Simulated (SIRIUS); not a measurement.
## A series of single points on Ag

System: Ag (1 atom in the cell).
Method: Kohn-Sham DFT of a periodic cell, PBE, dojo-sr-pbe-0.4.1-standard, no spin polarisation (SIRIUS 7.12.0).

The 7 runs differ only in the geometry, by an even scaling of the cell at fixed fractional positions. The structure derives from a Materials Project entry.

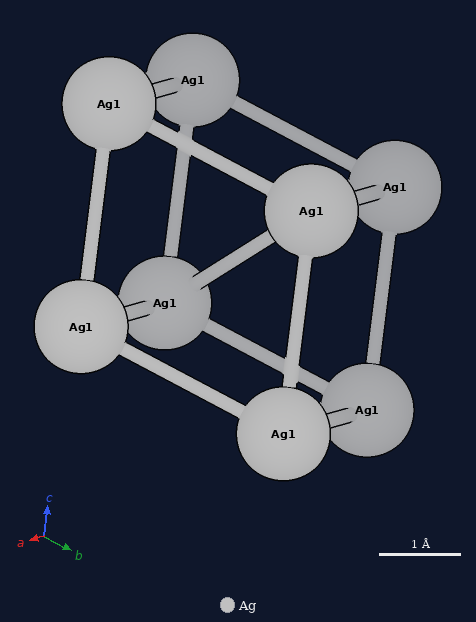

Figure 1. The structure of run 4 (ball-and-stick view of the cell of the calculation, seen slightly off an axis; atoms are numbered from 1 in the order of the input).

**Input of run 4**
```
{
  "control": {
    "processing_unit": "cpu",
    "verbosity": 2,
    "num_bands_to_print": 17,
    "print_forces": true,
    "print_stress": true
  },
  "parameters": {
    "electronic_structure_method": "pseudopotential",
    "xc_functionals": ["XC_GGA_X_PBE", "XC_GGA_C_PBE"],
    "gk_cutoff": 9.1,
    "pw_cutoff": 18.2,
    "ngridk": [11, 11, 11],
    "shiftk": [0, 0, 0],
    "smearing": "fermi_dirac",
    "smearing_width": 0.0018374661,
    "num_bands": 17,
    "num_mag_dims": 0,
    "num_dft_iter": 100,
    "energy_tol": 1e-08,
    "density_tol": 1e-06
  },
  "iterative_solver": {
    "type": "davidson",
    "min_tolerance": 1e-10
  },
  "mixer": {
    "type": "anderson",
    "beta": 0.7,
    "max_history": 8
  },
  "settings": {
    "tol_ne": 1e-10,
    "pseudo_grid_cutoff": 6.5
  },
  "unit_cell": {
    "lattice_vectors": [
      [-3.128732617141, 3.128732617141, 3.128732617141],
      [3.128732617141, -3.128732617141, 3.128732617141],
      [3.128732617141, 3.128732617141, -3.128732617141]
    ],
    "atom_coordinate_units": "lattice",
    "atom_types": ["Ag"],
    "atom_files": {
      "Ag": "Ag.json"
    },
    "atoms": {
      "Ag": [
        [0.0, 0.0, 0.0]
      ]
    }
  }
}
```

Command:
```bash
upf_to_json Ag.upf
OMP_NUM_THREADS=1 sirius.scf --input=sirius.json --output=out.json --task=0
```

Lattice vectors (Å) and fractional positions of run 4:
```
  -1.655654    1.655654    1.655654
   1.655654   -1.655654    1.655654
   1.655654    1.655654   -1.655654
Ag  0.000000  0.000000  0.000000
```

Run 5 differs from it as follows:
```diff
-      [-3.128732617141, 3.128732617141, 3.128732617141],
-      [3.128732617141, -3.128732617141, 3.128732617141],
-      [3.128732617141, 3.128732617141, -3.128732617141]
+      [-3.149453304605, 3.149453304605, 3.149453304605],
+      [3.149453304605, -3.149453304605, 3.149453304605],
+      [3.149453304605, 3.149453304605, -3.149453304605]
```

**Results, with one run withheld**

```tsv
run	volume per atom (Å³)	free energy per atom, from the lowest run given (meV)	pressure (GPa)
1	17.065	14.31	5.33
2	17.428	4.68	2.94
3	17.791	0.12	0.85
4	18.154	0.00	−0.97
5	18.517	?	?
6	18.880	10.92	−3.96
7	19.243	21.02	−5.17
```

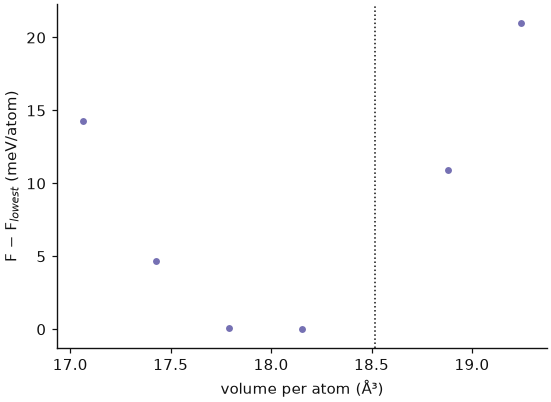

Figure 2. Free energy per atom of the runs given; the dotted line marks run 5.

Fit the runs given and predict run 5.

A cubic polynomial in V^(−2/3) (the Birch–Murnaghan form), fitted to the 6 runs given, misses them by under 0.01 meV per atom. With x = V^(−2/3) − 0.14524 Å⁻², it reads F = −0.34375 − 493.17 x + 5.3299e+05 x² + 3.0914e+06 x³ (meV per atom). At run 5 it gives 3.77 meV per atom, and the run itself gives 3.76. The slope of the fit gives a pressure −dF/dV of −2.44 GPa there, and the run prints −2.57 GPa. The two needn't agree exactly: the fit is approximate, and the printed stress is taken on a finite basis. The fit has its minimum at 17.981 Å³ per atom, where V d²F/dV² gives 90.3 GPa: the bulk modulus at this level, since symmetry fixes the shape and the positions.

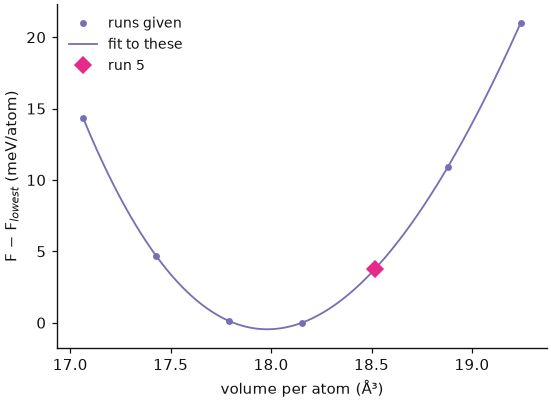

Figure 3. The fit and the withheld run.

**Some lines of the output (run 5)**
```
[...]
[find] Total energy                   :    -155.01803611 (Ha),    -310.03607222 (Ry)
[find] Free energy (E-TS)             :    -155.01815821 (Ha),    -310.03631642 (Ry)
[find] Efermi                         :       0.57424650
[find] Free energy (E-TS)             :    -155.01815823 (Ha),    -310.03631646 (Ry)
[find] Efermi                         :       0.57425636
[find] Total energy                   :    -155.01803610 (Ha),    -310.03607221 (Ry)
[find] Efermi                         :       0.57425866
[find] Efermi                         :       0.57425859
[find] Efermi                         :       0.57425840
[find] Total energy                   :    -155.01803611 (Ha),    -310.03607221 (Ry)
[find] Efermi                         :       0.57425800
[find] Efermi                         :       0.57425810
[find] Efermi                         :       0.57425809
[find] Efermi                         :       0.57425812
```

Run times: 7 timed runs behind this (PBE single point) took 43 to 57 s of wall time each (median 51 s), on one thread of Intel Xeon Platinum 8259CL (Skylake/Cascade Lake). The hosts were shared with other jobs.
